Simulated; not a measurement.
# CdAu (Pm-3m): reference runs

Reference runs on CdAu: the cell as given and a disturbed copy.

Program: an electronic-structure code. These are calculated values, not measurements. Logs are shortened: lines on timing, memory, paths and dates and some standing lists are left out, and cuts for length are marked.

## (1) Starting point

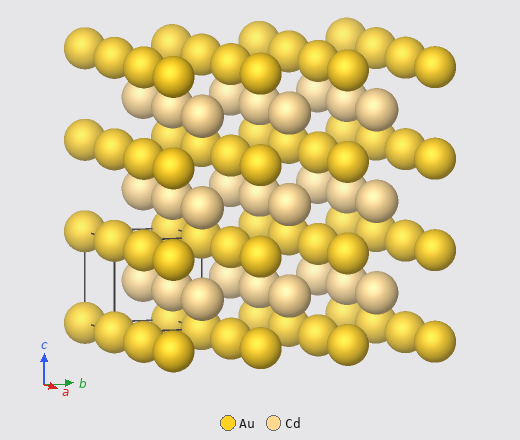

The structure, seen slightly off an axis (gold amber, cadmium orange).

## (2) Single point, PBE

File input.yaml:

```yaml
crystal:
  lattice:
    - [3.32, 0.0, 0.0]
    - [0.0, 3.32, 0.0]
    - [0.0, 0.0, 3.32]
  atoms:
    - { symbol: Au, position: [0.0, 0.0, 0.0] }
    - { symbol: Cd, position: [0.5, 0.5, 0.5] }
kpoints:
  mp_grid: { grid: [8, 8, 8] }
scf:
  occupations: { method: fermi_dirac, width: 0.05 }
hamiltonian:
  xc: pbe
  pseudopotentials: { kind: all_electron, lapw: { basis_error: 0.001 } }
output:
  forces: true
  stress: true
  eigenvalues: true
  populations: true
```

Potentials or basis: all-electron LAPW, scalar-relativistic.

Command:

```console
> dft run input.yaml --threads 1 --pin off --max-ram 3072MiB --backend cpu --events-out ev --progress --plain --runs-dir out
```

What it wrote:

```text
Warning: RAYON_NUM_THREADS=1 ignored (pool sized by the plan → 1); use --threads N
Au: projections on atomic orbitals take those of the free atom 1s2 2s2 2p6 3s2 3p6 3d10 4s2 4p6 4d10 4f14 5s2 5p6 5d10 6s1, of charge +0.00 (hamiltonian.pseudopotentials.projection_atoms)
Cd: projections on atomic orbitals take those of the free atom 1s2 2s2 2p6 3s2 3p6 3d10 4s2 4p6 4d10 5s2, of charge +0.00 (hamiltonian.pseudopotentials.projection_atoms)
LAPW: plane waves up to 8.045 Å⁻¹, error target 1.0e-3 eV per atom; small_component_spin mean_spin; Cd in spheres of 1.429 Å, 20 of its electrons in bands, Dirac shells []; Au in spheres of 1.446 Å, 43 of its electrons in bands, Dirac shells [] (how accurate: hamiltonian.pseudopotentials.lapw.basis_error, Limitations)
Engine: dft, aarch64-unknown-linux-gnu
Pseudopotentials: kind: all_electron
Pseudopotential: Au, LAPW, valence charge 43, lapw/all_electron/scalar/gaussian/Au, Koelling and Harmon's equation, gaussian nucleus
Pseudopotential: Cd, LAPW, valence charge 20, lapw/all_electron/scalar/gaussian/Cd, Koelling and Harmon's equation, gaussian nucleus
Functional definition: PBE
  parameter kappa = 0.804
  parameter beta = 0.06672455060314922
  exchange = pbe_x(kappa = kappa, mu = beta*pi^2/3)
  correlation = pbe_c(beta = beta)
Crystal: 2 atoms, lattice volume = 36.594 Å³
Basis set: ecut = 246.55963992332968 eV, 341 PW (Γ), exchange–correlation at level 2
Bands: 38, of which v1, the nominal top of the filled ones, is band 32 counted from 1 (31 counted from 0)
Symmetry: 48 space group operations
Space group: Pm-3m (ITA 221), of the structure as read, at distance tolerance 3.3e-5 Å
k-points: 35 of 512
Non-local potential: Au, projectors of the file, none
Non-local potential: Cd, projectors of the file, none
Initial density: superposition of atomic densities (chi_scale 0.1, normalization cell, long waves kept (reshape's long-wave potential 0.00 eV rms))
Initial wavefunctions: plane waves of lowest kinetic energy (no species holds an atomic orbital)
Functional: x = pbe(κ = 0.804, μ = 0.2195149727645171), c = pbe(β = 0.06672455060314922)
iter 1 solved again at ethr=1.66e-4 eV; its pass at ethr=1.00e-1 eV (dr2=1.04e-1 eV) is discarded
SCF iter   1: F=—  HF=-669460.966457 eV  |F-HF|=—  |Δ(HF+E_count)|=         —  Δρ=2.06e-2  dr2=1.05e-1  ethr=1.66e-4  ⟨swp⟩=3.0  Hψ=8707  notcnv=0
preconditioner: auto → Resta (q_TF=auto, 2.987 Å⁻¹)  ε∞=5.2  [insulator: Δε(μ)=0.179 eV  Ē_g=14.349 eV  σ=0.050 eV  W_gap=0.71  n_scr=18 (ndim 8)  ℏωp=29.4 eV  f_vac=0.000  D(μ)=0.50/eV (n_scr^D=0)  ε∞_Penn≈5.2]
SCF iter   2: F=—  HF=-669460.707164 eV  |F-HF|=—  |Δ(HF+E_count)|=   2.59e-1  Δρ=1.01e-2  dr2=6.53e-2  ethr=1.66e-4  ⟨swp⟩=2.0  Hψ=4060  notcnv=0
SCF iter   3: F=—  HF=-669460.653356 eV  |F-HF|=—  |Δ(HF+E_count)|=   5.38e-2  Δρ=7.24e-3  dr2=2.26e-2  ethr=1.04e-4  ⟨swp⟩=2.0  Hψ=3956  notcnv=0
SCF iter   4: F=—  HF=-669460.650296 eV  |F-HF|=—  |Δ(HF+E_count)|=   3.06e-3  Δρ=3.77e-3  dr2=8.24e-3  ethr=3.59e-5  ⟨swp⟩=2.0  Hψ=3726  notcnv=0
SCF iter   5: F=—  HF=-669460.648406 eV  |F-HF|=—  |Δ(HF+E_count)|=   1.89e-3  Δρ=1.40e-3  dr2=1.08e-3  ethr=1.31e-5  ⟨swp⟩=2.0  Hψ=3805  notcnv=0
SCF iter   6: F=—  HF=-669460.648580 eV  |F-HF|=—  |Δ(HF+E_count)|=   1.74e-4  Δρ=5.72e-4  dr2=2.03e-4  ethr=1.72e-6  ⟨swp⟩=2.0  Hψ=3829  notcnv=0
iter 7 solved again at ethr=9.56e-9 eV; its pass at ethr=3.23e-7 eV (dr2=6.02e-6 eV) is discarded
SCF iter   7: F=—  HF=-669460.648504 eV  |F-HF|=—  |Δ(HF+E_count)|=   7.59e-5  Δρ=1.46e-4  dr2=6.02e-6  ethr=9.56e-9  ⟨swp⟩=2.0  Hψ=6539  notcnv=0
SCF iter   8: F=—  HF=-669460.648505 eV  |F-HF|=—  |Δ(HF+E_count)|=   1.03e-6  Δρ=3.90e-5  dr2=4.41e-7  ethr=9.56e-9  ⟨swp⟩=2.0  Hψ=3829  notcnv=0
SCF iter   9: F=-669460.648505 eV  HF=-669460.648505 eV  |F-HF|=3.03e-9  |Δ(HF+E_count)|=   7.40e-8  Δρ=5.89e-6  dr2=1.45e-8  ethr=7.00e-10  ⟨swp⟩=2.2  Hψ=3839  notcnv=0
SCF 1 converged in 9 iterations: F = -669460.648505 eV  dr2 = 1.45e-8
SCF converged after 9 iterations
Free energy (F): -669460.648505 eV
Harris-Foulkes:  -669460.648505 eV  (|F-HF|=3.03e-9)
Internal energy: -669460.645978 eV  (E = F + TS)
E sigma→0 (E₀):  -669460.647242 eV
Entropy (-TS):   -0.002527 eV (-1.264 meV/atom)
Fermi energy:    21.267693 eV
--- Per-component energies (eV) ---
  E_band       = -4287.276356
  E_kinetic    = 749000.502175
  E_xc         = -14125.714400
  E_electrostatic = -1404335.433754  (all electrons and nuclei)
  E_smearing   = -0.002527  (= −TS)
  E_closure    = 0.000000  (closes the sum)
  E_atoms      = -669456.359887  (free atoms, spherical and without spin; not in F)
  Σ components = -669460.648505   (vs F -669460.648505, Δ=0.00e0)
  Basis errors (estimates in eV, not in F): energy 2.7e-4 per atom: plane waves 2.4e-4 (1.2e-4 summed), levels above the bands 2.5e-99, relativity 4.8e-8, radial functions 2.3e-5, core shells 2.2e-7; eigenvalues (radial functions only) 4.8e-6; not estimated: angular momenta, meshes, grids; target (lapw.basis_error) 1.0e-3; muffin-tin radii Cd 1.429 Å, Au 1.446 Å
--- Forces (eV/Å), atoms counted from 1 ---
  atom   1  Au    -0.00000000    -0.00000000     0.00000000
  atom   2  Cd    -0.00000000     0.00000000     0.00000000
  max |Σ_I F_I| component: 5.78e-30 eV/Å
--- Stress (GPa, compression-positive) ---
        6.698650      -0.000000       0.000000
       -0.000000       6.698650       0.000000
        0.000000       0.000000       6.698650
  P = ⅓ Tr σ = 6.6986 GPa (66.986 kbar)
--- Band table (eV; the first three rows and the last of 35) ---
  k-point 0: bands = ["-301.8882", "-301.8882", "-301.8882", "-301.8733", "-301.8733", "-84.5862", "-81.5871", "-57.6397", "-57.6290", "-57.6290", "-57.6290", "-57.6206", "-57.6206", "-57.6206", "-42.6407", "-42.6407", "-42.6407", "-36.0199", "-36.0199", "-36.0199", "11.5453", "11.7801", "11.7801", "12.5373", "12.5373", "12.5373", "16.2974", "16.2974", "17.6311", "17.6311", "17.6311", "26.1079", "26.1079", "26.1079", "29.5992", "33.2107", "33.2107", "37.0882"]
  k-point 1: bands = ["-301.8882", "-301.8882", "-301.8882", "-301.8733", "-301.8733", "-84.5861", "-81.5871", "-57.6397", "-57.6290", "-57.6290", "-57.6290", "-57.6206", "-57.6206", "-57.6206", "-42.6419", "-42.6405", "-42.6405", "-36.0229", "-36.0198", "-36.0198", "11.7836", "11.8198", "11.8857", "12.5204", "12.5204", "12.5590", "16.2513", "16.3661", "17.4614", "17.4614", "17.5974", "24.3786", "26.6065", "26.6065", "30.5645", "33.1004", "34.2547", "36.7384"]
  k-point 2: bands = ["-301.8882", "-301.8882", "-301.8882", "-301.8733", "-301.8733", "-84.5860", "-81.5870", "-57.6397", "-57.6290", "-57.6290", "-57.6290", "-57.6206", "-57.6205", "-57.6205", "-42.6448", "-42.6403", "-42.6403", "-36.0302", "-36.0194", "-36.0194", "11.9194", "12.0426", "12.4806", "12.4806", "12.5823", "12.6125", "16.1356", "16.5267", "17.0930", "17.0930", "17.5150", "21.7731", "27.9540", "27.9540", "31.0876", "32.8190", "36.1661", "36.4802"]
  k-point 34: bands = ["-301.8882", "-301.8882", "-301.8882", "-301.8733", "-301.8733", "-84.5850", "-81.5861", "-57.6397", "-57.6290", "-57.6290", "-57.6290", "-57.6206", "-57.6206", "-57.6206", "-42.6476", "-42.6476", "-42.6476", "-36.0372", "-36.0372", "-36.0372", "12.0576", "12.0576", "12.0576", "12.9820", "12.9820", "15.5016", "15.5016", "15.5016", "18.0668", "18.0668", "23.2558", "23.6024", "25.2488", "25.2488", "25.2488", "26.6889", "26.6889", "26.6889"]
--- Löwdin populations: 2 sites ---
  site symbol       q [e]
     0     Au     79.1868
     1     Cd     47.2015
  spilling = 0.004817 (of n_electrons = 127.000000)
```

populations.tsv:

```text
# site	symbol	l	j	q
# orbitals = lowdin
# n_electrons = 127.000000
# spilling = 0.004817
# projection_atom_Au: 1s2 2s2 2p6 3s2 3p6 3d10 4s2 4p6 4d10 4f14 5s2 5p6 5d10 6s1
# projection_atom_Cd: 1s2 2s2 2p6 3s2 3p6 3d10 4s2 4p6 4d10 5s2
0	Au	0_1S	-	2.000000
0	Au	0_2S	-	1.999998
0	Au	0_3S	-	1.999971
0	Au	0_4S	-	1.999716
0	Au	0_5S	-	1.995874
0	Au	0_6S	-	1.375320
0	Au	1_2P	-	6.000000
0	Au	1_3P	-	6.000000
0	Au	1_4P	-	5.999992
0	Au	1_5P	-	5.999016
0	Au	2_3D	-	10.000000
0	Au	2_4D	-	9.999998
0	Au	2_5D	-	9.816875
0	Au	3_4F	-	13.999998
1	Cd	0_1S	-	2.000000
1	Cd	0_2S	-	1.999983
1	Cd	0_3S	-	1.999736
1	Cd	0_4S	-	1.995705
1	Cd	0_5S	-	1.235598
1	Cd	1_2P	-	6.000000
1	Cd	1_3P	-	5.999997
1	Cd	1_4P	-	5.999557
1	Cd	2_3D	-	10.000000
1	Cd	2_4D	-	9.970927
```

It took 13 s on 1 thread of Arm Neoverse V2, shared host; peak memory 0.34 GiB.

Results:

```
Free energy            : -669460.6485 eV
Pressure               : 6.7 GPa
Band gap on the k mesh : none (metal or under the smearing width)
```

Levels at points of the mesh, in eV from the Fermi level:
| k point | band 27 | band 28 | band 29 | band 30 | band 31 | band 32 | band 33 | band 34 | band 35 | band 36 |
| --- | --- | --- | --- | --- | --- | --- | --- | --- | --- | --- |
| (0.00, 0.00, 0.00) | -4.97 | -4.97 | -3.64 | -3.64 | -3.64 | 4.84 | 4.84 | 4.84 | 8.33 | 11.94 |
| (0.00, 0.00, -0.50) | -5.31 | -4.83 | -4.62 | -4.62 | -3.87 | -2.61 | 10.65 | 10.65 | 10.88 | 11.14 |
| (0.00, -0.50, -0.50) | -4.64 | -3.82 | -3.82 | -3.24 | -1.64 | -1.64 | 0.50 | 2.52 | 11.10 | 11.33 |
| (-0.50, -0.50, -0.50) | -5.77 | -5.77 | -3.20 | -3.20 | 1.99 | 2.33 | 3.98 | 3.98 | 3.98 | 5.42 |

Spin-orbit coupling is left out, which matters for the levels of Au.

## (3) Single point, PBE (atoms moved at random, drawn with an rms of 0.05 Å)

Edit input.yaml of step 2 so:

```diff
@@ -6,4 +6,4 @@
   atoms:
-    - { symbol: Au, position: [0.0, 0.0, 0.0] }
-    - { symbol: Cd, position: [0.5, 0.5, 0.5] }
+    - { symbol: Au, position: [0.015396, -0.003457, 0.000793] }
+    - { symbol: Cd, position: [0.516291, 0.515007, 0.499575] }
 kpoints:
```

Potentials or basis: all-electron LAPW, scalar-relativistic.

Command:

```console
> dft run input.yaml --threads 1 --pin off --max-ram 3072MiB --backend cpu --events-out ev --progress --plain --runs-dir out
```

What it wrote:

```text
Warning: RAYON_NUM_THREADS=1 ignored (pool sized by the plan → 1); use --threads N
Au: projections on atomic orbitals take those of the free atom 1s2 2s2 2p6 3s2 3p6 3d10 4s2 4p6 4d10 4f14 5s2 5p6 5d10 6s1, of charge +0.00 (hamiltonian.pseudopotentials.projection_atoms)
Cd: projections on atomic orbitals take those of the free atom 1s2 2s2 2p6 3s2 3p6 3d10 4s2 4p6 4d10 5s2, of charge +0.00 (hamiltonian.pseudopotentials.projection_atoms)
LAPW: plane waves up to 8.174 Å⁻¹, error target 1.0e-3 eV per atom; small_component_spin mean_spin; Cd in spheres of 1.410 Å, 20 of its electrons in bands, Dirac shells []; Au in spheres of 1.426 Å, 43 of its electrons in bands, Dirac shells [] (how accurate: hamiltonian.pseudopotentials.lapw.basis_error, Limitations)
Engine: dft, aarch64-unknown-linux-gnu
Pseudopotentials: kind: all_electron
Pseudopotential: Au, LAPW, valence charge 43, lapw/all_electron/scalar/gaussian/Au, Koelling and Harmon's equation, gaussian nucleus
Pseudopotential: Cd, LAPW, valence charge 20, lapw/all_electron/scalar/gaussian/Cd, Koelling and Harmon's equation, gaussian nucleus
Functional definition: PBE
  parameter kappa = 0.804
  parameter beta = 0.06672455060314922
  exchange = pbe_x(kappa = kappa, mu = beta*pi^2/3)
  correlation = pbe_c(beta = beta)
[... 41 lines left out ...]
--- Forces (eV/Å), atoms counted from 1 ---
  atom   1  Au     0.01339834     0.27135018    -0.01823323
  atom   2  Cd    -0.01339792    -0.27134117     0.01823264
  max |Σ_I F_I| component: 9.01e-6 eV/Å
--- Stress (GPa, compression-positive) ---
        6.930143       0.016336      -0.001089
        0.016336       6.763676      -0.022225
       -0.001089      -0.022225       6.929806
  P = ⅓ Tr σ = 6.8745 GPa (68.745 kbar)
--- Band table (eV; the first three rows and the last of 260) ---
  k-point 0: bands = ["-301.8890", "-301.8889", "-301.8889", "-301.8741", "-301.8740", "-84.5872", "-81.5877", "-57.6404", "-57.6298", "-57.6298", "-57.6297", "-57.6214", "-57.6214", "-57.6213", "-42.6414", "-42.6414", "-42.6412", "-36.0215", "-36.0215", "-36.0206", "11.5446", "11.7761", "11.7805", "12.5325", "12.5372", "12.5372", "16.2904", "16.2979", "17.6269", "17.6269", "17.6308", "26.1094", "26.1095", "26.1280", "29.5933", "33.1959", "33.2081", "37.0987"]
  k-point 1: bands = ["-301.8890", "-301.8889", "-301.8889", "-301.8741", "-301.8740", "-84.5872", "-81.5876", "-57.6404", "-57.6298", "-57.6298", "-57.6297", "-57.6214", "-57.6214", "-57.6213", "-42.6426", "-42.6412", "-42.6411", "-36.0245", "-36.0213", "-36.0204", "11.7831", "11.8185", "11.8826", "12.5156", "12.5203", "12.5583", "16.2463", "16.3645", "17.4601", "17.4612", "17.5944", "24.3794", "26.6082", "26.6234", "30.5549", "33.0886", "34.2542", "36.7479"]
  k-point 2: bands = ["-301.8890", "-301.8889", "-301.8889", "-301.8741", "-301.8740", "-84.5870", "-81.5875", "-57.6404", "-57.6298", "-57.6298", "-57.6297", "-57.6214", "-57.6214", "-57.6213", "-42.6454", "-42.6410", "-42.6408", "-36.0318", "-36.0210", "-36.0201", "11.9165", "12.0411", "12.4745", "12.4759", "12.5857", "12.6103", "16.1324", "16.5237", "17.0931", "17.0976", "17.5147", "21.7736", "27.9562", "27.9604", "31.0765", "32.8068", "36.1669", "36.4813"]
  k-point 259: bands = ["-301.8890", "-301.8889", "-301.8889", "-301.8741", "-301.8740", "-84.5861", "-81.5867", "-57.6404", "-57.6298", "-57.6298", "-57.6297", "-57.6214", "-57.6214", "-57.6213", "-42.6483", "-42.6483", "-42.6481", "-36.0388", "-36.0388", "-36.0379", "12.0543", "12.0568", "12.0568", "12.9809", "12.9810", "15.4960", "15.5013", "15.5013", "18.0641", "18.0651", "23.2596", "23.6025", "25.2160", "25.2163", "25.2502", "26.6962", "26.7246", "26.7253"]
--- Löwdin populations: 2 sites ---
  site symbol       q [e]
     0     Au     79.1870
     1     Cd     47.2016
  spilling = 0.004814 (of n_electrons = 127.000000)
```

populations.tsv:

```text
# site	symbol	l	j	q
# orbitals = lowdin
# n_electrons = 127.000000
# spilling = 0.004814
# projection_atom_Au: 1s2 2s2 2p6 3s2 3p6 3d10 4s2 4p6 4d10 4f14 5s2 5p6 5d10 6s1
# projection_atom_Cd: 1s2 2s2 2p6 3s2 3p6 3d10 4s2 4p6 4d10 5s2
0	Au	0_1S	-	2.000000
0	Au	0_2S	-	1.999998
0	Au	0_3S	-	1.999971
0	Au	0_4S	-	1.999714
0	Au	0_5S	-	1.995859
0	Au	0_6S	-	1.375522
0	Au	1_2P	-	6.000000
0	Au	1_3P	-	6.000000
0	Au	1_4P	-	5.999992
0	Au	1_5P	-	5.999008
0	Au	2_3D	-	10.000000
0	Au	2_4D	-	9.999998
0	Au	2_5D	-	9.816933
0	Au	3_4F	-	13.999997
1	Cd	0_1S	-	2.000000
1	Cd	0_2S	-	1.999983
1	Cd	0_3S	-	1.999734
1	Cd	0_4S	-	1.995689
1	Cd	0_5S	-	1.235735
1	Cd	1_2P	-	6.000000
1	Cd	1_3P	-	5.999997
1	Cd	1_4P	-	5.999552
1	Cd	2_3D	-	10.000000
1	Cd	2_4D	-	9.970882
```

Wall time 2.4 min (1 thread of Arm Neoverse V2, shared host); peak memory 0.85 GiB.

Results:

```
Free energy            : -669460.6402 eV
Pressure               : 6.9 GPa
Largest force          : 0.272 eV/Å
Band gap on the k mesh : none (metal or under the smearing width)
```

Forces on the atoms (eV/Å):
```
Au   0.013  0.271 -0.018
Cd  -0.013 -0.271  0.018
```

Stress tensor (GPa, compression positive):
```
 6.93  0.02  0.00
 0.02  6.76 -0.02
 0.00 -0.02  6.93
```

Levels at points of the mesh, in eV from the Fermi level:
| k point | band 29 | band 30 | band 31 | band 32 | band 33 | band 34 | band 35 | band 36 |
| --- | --- | --- | --- | --- | --- | --- | --- | --- |
| (0.00, 0.00, 0.00) | -3.64 | -3.64 | -3.64 | 4.84 | 4.84 | 4.86 | 8.32 | 11.93 |
| (0.00, 0.00, -0.50) | -4.62 | -4.60 | -3.87 | -2.62 | 10.52 | 10.65 | 10.80 | 11.00 |
| (0.00, -0.50, 0.00) | -4.63 | -4.63 | -3.87 | -2.61 | 10.59 | 10.59 | 10.82 | 11.13 |
| (0.00, -0.50, -0.50) | -3.82 | -3.24 | -1.65 | -1.64 | 0.50 | 2.52 | 11.10 | 11.34 |
| (-0.50, 0.00, 0.00) | -4.62 | -4.60 | -3.87 | -2.62 | 10.52 | 10.65 | 10.80 | 11.00 |
| (-0.50, 0.00, -0.50) | -3.83 | -3.24 | -1.64 | -1.64 | 0.50 | 2.52 | 11.11 | 11.35 |
| (-0.50, -0.50, 0.00) | -3.82 | -3.24 | -1.65 | -1.64 | 0.50 | 2.52 | 11.10 | 11.34 |
| (-0.50, -0.50, -0.50) | -3.20 | -3.20 | 1.99 | 2.33 | 3.95 | 3.95 | 3.98 | 5.43 |
